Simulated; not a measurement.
# Geometry relaxation of In₂Co₃S₂ (part 2 of 2)

The same run, continued: In₂Co₃S₂ (R-3m, 7 atoms in the cell); DFT, r2SCAN, plane waves, PAW, no spin polarisation; cutoff 500 eV, 4×4×4 k-mesh, Fermi–Dirac smearing of 0.02 eV. The structure derives from an entry of the Crystallography Open Database. Some settings of this run were made unusual or wrong on purpose.

Geometry of the input (Å; fractional positions):
```
0.0000  -3.0680  4.4067
2.5987  -1.6308  -4.4067
2.9487  1.6308  4.4067
In 0.0000  0.0000  0.0000
Co 0.0000  0.5000  0.5000
Co 0.5000  0.0000  0.5000
Co 0.0000  0.0000  0.5000
S  0.7210  0.2790  0.8370
S  0.2790  0.7210  0.1630
In 0.5000  0.5000  0.5000
```

## Log, continued
```
SCF iter   1: F=—  HF=-28432.027293 eV  |F-HF|=—  |Δ(HF+E_count)|=         —  Δρ=1.01e-4  dr2=2.63e-5  dr2_τ=7.06e-5  ethr=2.83e-8  ⟨swp⟩=2.0  Hψ=2829  notcnv=0
preconditioner: auto → Resta (q_TF=auto, 2.640 Å⁻¹)  ε∞=8.1  [insulator: Δε(μ)=0.151 eV  Ē_g=10.783 eV  σ=0.020 eV  W_gap=0.65  n_scr=26 (ndim 8)  ℏωp=28.7 eV  f_vac=0.000  D(μ)=10.01/eV (n_scr^D=118)  ε∞_Penn≈8.1]
SCF iter   2: F=—  HF=-28432.027349 eV  |F-HF|=—  |Δ(HF+E_count)|=   5.61e-5  Δρ=7.30e-5  dr2=4.38e-6  dr2_τ=2.72e-7  ethr=2.83e-8  ⟨swp⟩=2.0  Hψ=1268  notcnv=0
SCF iter   3: F=—  HF=-28432.027349 eV  |F-HF|=—  |Δ(HF+E_count)|=   1.18e-8  Δρ=7.65e-5  dr2=8.03e-6  dr2_τ=2.19e-8  ethr=4.93e-9  ⟨swp⟩=2.0  Hψ=947  notcnv=0
SCF iter   4: F=—  HF=-28432.027348 eV  |F-HF|=—  |Δ(HF+E_count)|=   7.26e-7  Δρ=4.50e-5  dr2=1.35e-6  dr2_τ=1.80e-8  ethr=4.93e-9  ⟨swp⟩=2.0  Hψ=905  notcnv=0
SCF iter   5: F=—  HF=-28432.027348 eV  |F-HF|=—  |Δ(HF+E_count)|=   9.91e-8  Δρ=1.82e-5  dr2=2.48e-7  dr2_τ=7.41e-9  ethr=1.52e-9  ⟨swp⟩=2.1  Hψ=959  notcnv=0
SCF iter   6: F=-28432.027348 eV  HF=-28432.027348 eV  |F-HF|=6.91e-11  |Δ(HF+E_count)|=  2.47e-10  Δρ=1.48e-6  dr2=2.21e-9  dr2_τ=2.19e-10  ethr=3.60e-11  ⟨swp⟩=2.9  Hψ=2707  notcnv=0
SCF 5 converged in 6 iterations: F = -28432.027348 eV  dr2 = 2.21e-9
relax step   5: F+E_penalty+E_count = -28432.02734821 eV  Δ(F+E_penalty+E_count) = -6.142e-5 eV  max|allowed force component| = 1.872e-4 eV/Å  Δτ_max = 0.0000 Å  P = +0.004 GPa  Ω = 108.502 Å³  energy of the carried Pulay correction = +2.755e-3 eV  (6 SCF iters, dr2 threshold 3.20e-8 eV, accepted)
Basis set: ecut = 500 eV, 2765 PW (Γ), exchange–correlation on 160×160×160 points (64 copies of the dense FFT grid, shifted against one another)
Initial wavefunctions: pseudopotential atomic-orbital guess (no wavefunctions were taken with the density)
iter 1 solved again at ethr=1.17e-7 eV; its pass at ethr=3.10e-3 eV (dr2=1.04e-4 eV) is discarded
SCF iter   1: F=—  HF=-28432.025109 eV  |F-HF|=—  |Δ(HF+E_count)|=         —  Δρ=1.11e-4  dr2=3.37e-6  dr2_τ=6.92e-6  ethr=1.17e-7  ⟨swp⟩=3.0  Hψ=4662  notcnv=0
SCF iter   2: F=—  HF=-28432.025132 eV  |F-HF|=—  |Δ(HF+E_count)|=   2.32e-5  Δρ=2.10e-4  dr2=3.34e-5  dr2_τ=1.33e-6  ethr=3.79e-9  ⟨swp⟩=2.0  Hψ=1284  notcnv=0
SCF iter   3: F=—  HF=-28432.025134 eV  |F-HF|=—  |Δ(HF+E_count)|=   2.11e-6  Δρ=1.98e-4  dr2=2.79e-5  dr2_τ=3.90e-7  ethr=3.79e-9  ⟨swp⟩=2.5  Hψ=1298  notcnv=0
SCF iter   4: F=—  HF=-28432.025130 eV  |F-HF|=—  |Δ(HF+E_count)|=   3.97e-6  Δρ=2.52e-5  dr2=3.13e-7  dr2_τ=3.38e-8  ethr=3.79e-9  ⟨swp⟩=2.0  Hψ=1245  notcnv=0
SCF iter   5: F=—  HF=-28432.025130 eV  |F-HF|=—  |Δ(HF+E_count)|=   1.58e-7  Δρ=5.55e-6  dr2=2.20e-8  dr2_τ=4.27e-9  ethr=3.52e-10  ⟨swp⟩=2.0  Hψ=1283  notcnv=0
SCF iter   6: F=—  HF=-28432.025130 eV  |F-HF|=—  |Δ(HF+E_count)|=   4.18e-9  Δρ=1.23e-6  dr2=1.73e-9  dr2_τ=1.42e-10  ethr=2.48e-11  ⟨swp⟩=2.0  Hψ=836  notcnv=0
SCF iter   7: F=-28432.025130 eV  HF=-28432.025130 eV  |F-HF|=1.82e-11  |Δ(HF+E_count)|=  6.91e-11  Δρ=2.06e-7  dr2=2.71e-11  dr2_τ=2.82e-12  ethr=1.00e-12  ⟨swp⟩=3.4  Hψ=2933  notcnv=0
SCF 6 converged in 7 iterations: F = -28432.025130 eV  dr2 = 2.71e-11
relax step   6: F+E_penalty+E_count = -28432.02513009 eV  Δ(F+E_penalty+E_count) = +2.218e-3 eV  max|allowed force component| = 4.131e-4 eV/Å  Δτ_max = 0.0000 Å  P = -0.023 GPa  Ω = 108.502 Å³  stress off target by 2.29e-2 GPa  SCF on the basis re-selected at this cell (its energy is not comparable with the rows above)  (7 SCF iters)
```

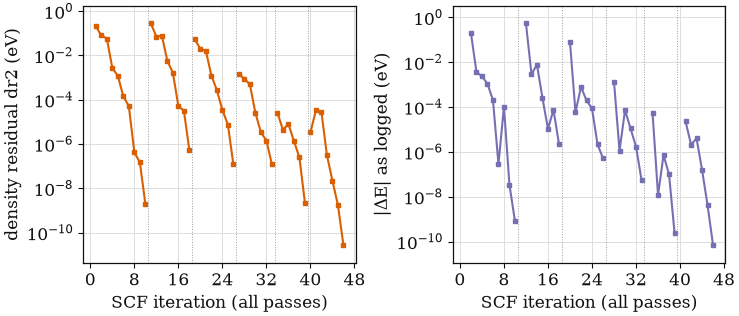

Figure 1. Convergence of the self-consistent field: density residual dr2 and size of the energy change against the SCF iteration. The dotted lines part the SCF passes of the relaxation: geometry steps, rejected trials and re-solves on a re-selected basis. The 6 passes take 6 to 10 iterations each, 46 in all.

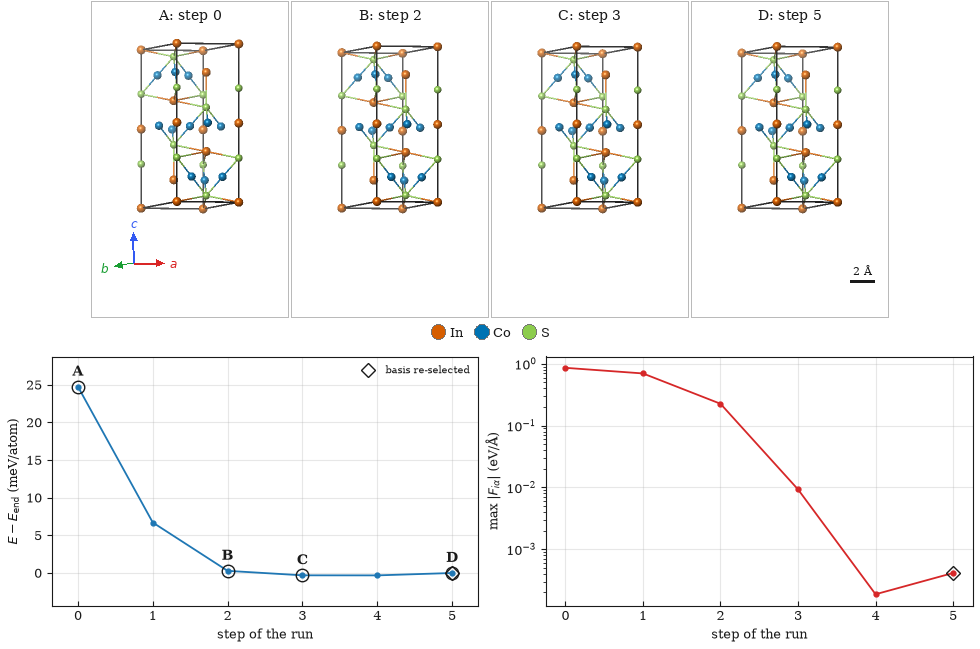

Figure 2. Frames of the relaxation (ball-and-stick view of the cell 3 times as large as that of the calculation, set on its symmetry axes, seen at an oblique angle) above the curves, on which the letters mark them (the first geometry is step 0 here and step 1 in the log).

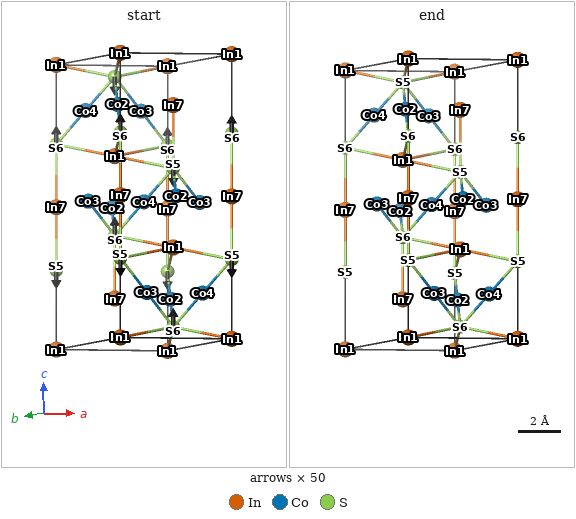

Figure 3. Before (left) and after (right) the relaxation, at one scale (ball-and-stick view of the cell 3 times as large as that of the calculation, set on its symmetry axes, seen at an oblique angle). The black arrows give the displacements (without the part carried along by the change of the cell), magnified 50 times. The energy falls by 25.1 meV per atom in 4 geometry steps. The largest force component goes from 0.86 to 0.00041 eV/Å. The pressure goes from −7.21 to −0.02 GPa. The largest moves relative to the cell, 0.019 Å, are those of S5 and S6. Co and In stay in place. The volume changes by −5.5 %, with a = b 5.369 → 5.272 Å (−1.8 %), c 13.801 → 13.521 Å (−2.0 %). Distances before and after: Co2–S5 2.192 → 2.137 Å, In1–S5 3.189 → 3.136 Å, S5–In7 3.050 → 3.007 Å. The space group stays R-3m (No. 166). A last SCF at the same geometry on a re-selected plane-wave basis shifts the energy by +0.3 meV per atom. (Atoms are counted from 1 in the order of the input.)

```
basis re-selected at this cell: Δ(F+E_penalty+E_count) = +2.218e-3 eV, ΔP = -0.027 GPa vs the last step (what re-selecting the basis moved, of the pressure what is left beyond the Pulay correction that the steps carried, after the strain that the cell walked since its last selection, with what the two solves' SCF thresholds leave and, on support functions, any second-order correction that the steps lacked; it is no measure of the basis error at this ecutwfc). The dense FFT grid was sized anew with the basis: this SCF ran on 40×40×40 points, the steps before it on 40×40×45, so part of this shift can come from that change (see relax.cell in the input reference). This SCF's stress stands 2.29e-2 GPa from its target on what of the cell is left free (relax.cell.stress_tol is 5.00e-2 GPa) and its largest allowed force component is 4.13e-4 eV/Å (relax.f_tol is 1.00e-2 eV/Å): within both
SCF converged after 7 iterations
Free energy (F): -28432.025130 eV
Harris-Foulkes:  -28432.025130 eV  (|F-HF|=1.82e-11)
Internal energy: -28432.013077 eV  (E = F + TS)
E sigma→0 (E₀):  -28432.019103 eV
Entropy (-TS):   -0.012053 eV (-1.722 meV/atom)
Fermi energy:    13.024728 eV
--- Per-component energies (eV) ---
  E_band       = -976.244098
  E_kinetic    = 2075.165037
  E_local      = -14300.913488  (includes V_loc(G=0)·N_el)
  E_nonlocal   = 2172.599986
  E_hartree    = 6139.144878
  E_xc         = -1061.091293
  E_vxc        = -1096.299256  (∫ρ·V_xc dr)
  E_paw        = -14167.136317  (= ΣΔE_a)
  E_vpaw       = -2172.931872  (= ΣTr[D̂ρ^β])
  E_aug_tail   = 0.000118  (compensation charges beyond the density's cutoff)
  E_vtau       = 67.845160  (kinetic-family band-sum trace: ∫τ·v_τ [+ j·A + Jᵃ·Aᵃ] dr)
  E_ewald      = -9290.607938
  E_core_change = 0.825940  (= ΣΔE_core)
  E_smearing   = -0.012053  (= −TS)
  E_closure    = -0.000000  (closes the sum)
  Σ components = -28432.025130   (vs F -28432.025130, Δ=0.00e0)
--- Forces (eV/Å), atoms counted from 1 ---
  atom   1  In     0.00000000     0.00000000     0.00000000
  atom   2  Co    -0.00000000     0.00000000     0.00000000
  atom   3  Co    -0.00000000     0.00000000    -0.00000000
  atom   4  Co     0.00000000    -0.00000000     0.00000000
  atom   5  S     -0.00041315    -0.00022849    -0.00015908
  atom   6  S      0.00041315     0.00022849     0.00015908
  atom   7  In     0.00000000     0.00000000    -0.00000000
  max |Σ_I F_I| component: 9.24e-18 eV/Å
--- Stress (GPa, compression-positive) ---
       -0.022819      -0.000112      -0.000078
       -0.000112      -0.022679      -0.000043
       -0.000078      -0.000043      -0.022647
  P = ⅓ Tr σ = -0.0227 GPa (-0.227 kbar)
--- Band table (eV; the first three rows and the last of 13) ---
  k-point 0: bands = ["-84.9575", "-84.9440", "-84.9440", "-47.1997", "-47.1073", "-47.1073", "-46.6953", "-46.6953", "-46.6786", "-46.6420", "-46.6279", "-46.6279", "-2.3922", "-1.8881", "-1.8881", "-1.8640", "-1.8640", "-1.8396", "-1.7347", "-1.7046", "-1.7046", "-1.6261", "-1.6261", "-0.5753", "6.0130", "7.0776", "7.2532", "7.2532", "8.5790", "8.9441", "9.3992", "9.3992", "10.8549", "10.8549", "11.3285", "11.3827", "11.5898", "11.5898", "11.8320", "11.8320", "12.0978", "12.0978", "12.3539", "12.6405", "12.6405", "13.4743", "13.8187", "13.8187", "14.7085", "14.9202", "18.1744", "18.1744", "18.9004", "18.9004"]
  k-point 1: bands = ["-84.9575", "-84.9440", "-84.9440", "-47.1997", "-47.1073", "-47.1073", "-46.6953", "-46.6953", "-46.6787", "-46.6420", "-46.6279", "-46.6279", "-2.1725", "-1.9194", "-1.8732", "-1.8732", "-1.8309", "-1.8309", "-1.7108", "-1.7108", "-1.6930", "-1.6508", "-1.6508", "-0.7328", "5.8710", "6.5820", "7.3443", "7.3443", "8.6057", "8.9049", "8.9049", "9.4536", "10.8252", "10.8252", "11.0663", "11.0663", "11.1170", "11.2243", "12.0714", "12.0714", "12.3448", "12.5990", "12.5990", "12.8657", "12.8657", "13.4738", "14.2237", "14.2237", "15.3419", "16.6051", "17.9843", "17.9851", "17.9851", "19.6388"]
  k-point 2: bands = ["-84.9575", "-84.9440", "-84.9440", "-47.1997", "-47.1073", "-47.1073", "-46.6953", "-46.6953", "-46.6788", "-46.6420", "-46.6280", "-46.6280", "-2.0288", "-1.9502", "-1.8578", "-1.8578", "-1.7759", "-1.7759", "-1.7316", "-1.7316", "-1.6834", "-1.6834", "-1.2763", "-1.2455", "5.3266", "6.9202", "7.5265", "7.5265", "8.3855", "8.3855", "8.5326", "9.6729", "10.5824", "10.6886", "10.6886", "10.9512", "10.9512", "11.4179", "12.0915", "12.0915", "12.3358", "12.5952", "12.5952", "13.4733", "13.9465", "13.9465", "14.1461", "14.1461", "16.4201", "17.5387", "17.9506", "17.9506", "18.2979", "20.3898"]
  k-point 12: bands = ["-84.9530", "-84.9485", "-84.9440", "-47.1677", "-47.1366", "-47.1057", "-46.6924", "-46.6792", "-46.6623", "-46.6614", "-46.6445", "-46.6327", "-2.1154", "-2.0023", "-1.8177", "-1.8144", "-1.7972", "-1.7767", "-1.7074", "-1.6932", "-1.6664", "-1.6608", "-1.1790", "-1.1122", "5.3442", "5.3939", "7.5313", "7.5409", "8.9515", "9.2079", "9.2920", "9.3074", "9.6985", "10.5633", "10.7711", "11.2875", "11.3740", "11.7387", "11.8090", "12.0186", "12.1427", "12.4155", "12.6022", "12.6835", "12.8514", "14.0389", "14.1594", "15.9973", "16.5713", "17.3844", "17.6747", "18.3992", "19.3493", "19.7166"]
--- Relaxed structure (5 steps of the walk, 5 accepted, 1 SCFs on fresh bases) ---
  F+E_penalty+E_count = -28432.02513009 eV   max|allowed force component| = 4.131e-4 eV/Å   (the final SCF, on the basis selected at the relaxed cell)
  cell:  # Å, volume = 108.5016 Å³
    - [3.4084714217730294e-13, -3.01252312678191, 4.327026793442727]
    - [2.551693079498147, -1.6012951280483254, -4.327028172024891]
    - [2.886955881309333, 1.5966427318076002, 4.323789123148827]
  atoms:
    - { symbol: In, position: [-4.298234690205277e-20, 3.1959336247599687e-19, 3.9069416254906567e-19] }
    - { symbol: Co, position: [6.03900610074426e-17, 0.4999999999999999, 0.5000000000000001] }
    - { symbol: Co, position: [0.5, 5.551115123125783e-17, 0.5] }
    - { symbol: Co, position: [2.7755575615628914e-17, 5.551115123125783e-17, 0.5] }
    - { symbol: S, position: [0.7223799440194663, 0.2776200559805337, 0.8328601679416014] }
    - { symbol: S, position: [0.27762005598053385, 0.722379944019466, 0.16713983205839889] }
    - { symbol: In, position: [0.5, 0.5, 0.5000000000000002] }
```

## Trajectory as extended XYZ (Å, eV, eV/Å), 6 frames, from step=1 to step=6
```
7
Lattice="0.0000 -3.0680 4.4067 2.5987 -1.6308 -4.4067 2.9487 1.6308 4.4067" Properties=species:S:1:pos:R:3:forces:R:3 step=1 energy=-28431.85191 pressure_GPa=-7.21
In    0.0000    0.0000    0.0000    0.0000   0.0000   0.0000
Co    2.7737    0.0000    0.0000    0.0000   0.0000   0.0000
Co    1.4743   -0.7186    4.4067    0.0000   0.0000   0.0000
Co    1.4743    0.8154    2.2033    0.0000   0.0000   0.0000
S     3.1931   -1.3020    5.6361   -0.8606  -0.4760  -0.3314
S     2.3543   -1.7659   -1.2295    0.8606   0.4760   0.3314
In    2.7737   -1.5340    2.2033    0.0000   0.0000   0.0000
7
Lattice="0.0000 -3.0032 4.3137 2.5438 -1.5964 -4.3137 2.8427 1.5721 4.2968" Properties=species:S:1:pos:R:3:forces:R:3 step=2 energy=-28431.97819 pressure_GPa=0.45
In    0.0000    0.0000    0.0000    0.0000   0.0000   0.0000
Co    2.6932   -0.0121   -0.0084    0.0000   0.0000   0.0000
Co    1.4213   -0.7155    4.3053    0.0000   0.0000   0.0000
Co    1.4213    0.7861    2.1484    0.0000   0.0000   0.0000
S     3.1216   -1.2768    5.5156   -0.6980  -0.3861  -0.2688
S     2.2649   -1.7506   -1.2188    0.6980   0.3861   0.2688
In    2.6932   -1.5137    2.1484    0.0000   0.0000   0.0000
7
Lattice="0.0000 -3.0129 4.3276 2.5520 -1.6015 -4.3276 2.8969 1.6022 4.3281" Properties=species:S:1:pos:R:3:forces:R:3 step=3 energy=-28432.02312 pressure_GPa=0.27
In    0.0000    0.0000    0.0000    0.0000   0.0000   0.0000
Co    2.7245    0.0003    0.0002    0.0000   0.0000   0.0000
Co    1.4485   -0.7054    4.3278    0.0000   0.0000   0.0000
Co    1.4485    0.8011    2.1640    0.0000   0.0000   0.0000
S     3.1075   -1.2943    5.5242    0.2256   0.1248   0.0869
S     2.3414   -1.7180   -1.1961   -0.2256  -0.1248  -0.0869
In    2.7245   -1.5061    2.1640    0.0000   0.0000   0.0000
7
Lattice="0.0000 -3.0132 4.3280 2.5523 -1.6016 -4.3280 2.8880 1.5972 4.3249" Properties=species:S:1:pos:R:3:forces:R:3 step=4 energy=-28432.02729 pressure_GPa=-0.10
In    0.0000    0.0000    0.0000    0.0000   0.0000   0.0000
Co    2.7201   -0.0022   -0.0015    0.0000   0.0000   0.0000
Co    1.4440   -0.7080    4.3264    0.0000   0.0000   0.0000
Co    1.4440    0.7986    2.1624    0.0000   0.0000   0.0000
S     3.1138   -1.2911    5.5269   -0.0093  -0.0051  -0.0036
S     2.3264   -1.7266   -1.2021    0.0093   0.0051   0.0036
In    2.7201   -1.5088    2.1624    0.0000   0.0000   0.0000
7
Lattice="0.0000 -3.0125 4.3270 2.5517 -1.6013 -4.3270 2.8870 1.5966 4.3238" Properties=species:S:1:pos:R:3:forces:R:3 step=5 energy=-28432.02735 pressure_GPa=0.00
In    0.0000    0.0000    0.0000    0.0000   0.0000   0.0000
Co    2.7193   -0.0023   -0.0016    0.0000   0.0000   0.0000
Co    1.4435   -0.7079    4.3254    0.0000   0.0000   0.0000
Co    1.4435    0.7983    2.1619    0.0000   0.0000   0.0000
S     3.1128   -1.2910    5.5256   -0.0002  -0.0001  -0.0001
S     2.3258   -1.7262   -1.2018    0.0002   0.0001   0.0001
In    2.7193   -1.5086    2.1619    0.0000   0.0000   0.0000
7
Lattice="0.0000 -3.0125 4.3270 2.5517 -1.6013 -4.3270 2.8870 1.5966 4.3238" Properties=species:S:1:pos:R:3:forces:R:3 step=6 energy=-28432.02513 pressure_GPa=-0.02
In    0.0000    0.0000    0.0000    0.0000   0.0000   0.0000
Co    2.7193   -0.0023   -0.0016    0.0000   0.0000   0.0000
Co    1.4435   -0.7079    4.3254    0.0000   0.0000   0.0000
Co    1.4435    0.7983    2.1619    0.0000   0.0000   0.0000
S     3.1128   -1.2910    5.5256   -0.0004  -0.0002  -0.0002
S     2.3258   -1.7262   -1.2018    0.0004   0.0002   0.0002
In    2.7193   -1.5086    2.1619    0.0000   0.0000   0.0000
```

Cost: the run behind this (7 atoms in its input) needed 86 s on one thread of Arm Neoverse V1, with a peak memory of 0.75 GiB. Launch command: `dft run input.yaml --threads 1 --pin off --max-ram 2560MiB --backend cpu --events-out ev --progress --plain --runs-dir out`. The host was shared, and the program was a development build.
